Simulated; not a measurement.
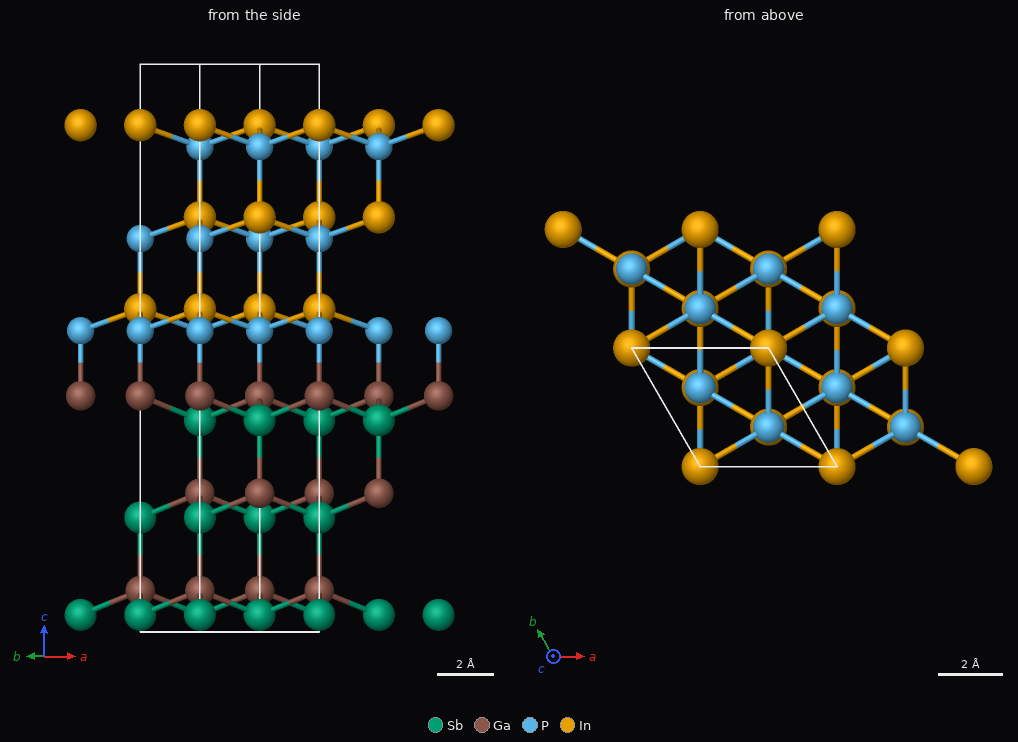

A ball-and-stick picture of a periodic stack of two materials, seen from the side and from above; the box is the simulation cell in a reduced setting, and 2×2 cells are drawn in the plane (a layer on the cell's face shows at both ends).

Which materials form the stack, and in what orientation?

Answer. GaSb (1 1 1) (F-43m, 6 atoms) and InP (1 1 1) (F-43m, 6 atoms).

Give the in-plane cell and the period of the stack.

Answer. The in-plane vectors are 4.34 and 4.34 Å long, those of GaSb, to which InP is strained; the stack repeats after 20.6 Å.

The atoms and the stacking vector were relaxed with DFT r2SCAN, scalar-relativistic, plane waves, PAW, the in-plane cell held. The two parents, named as they started, are listed structures, not always the stable forms, and thin layers can change their stacking on relaxation.

Timing: the r2SCAN cell relaxation behind this (12 atoms in its input) took 8.8 min of wall time on 2 threads of Intel Xeon 6975P-C (Granite Rapids), with a peak memory of 2.2 GiB. The host was shared, so the time is rough. The program was a development build.
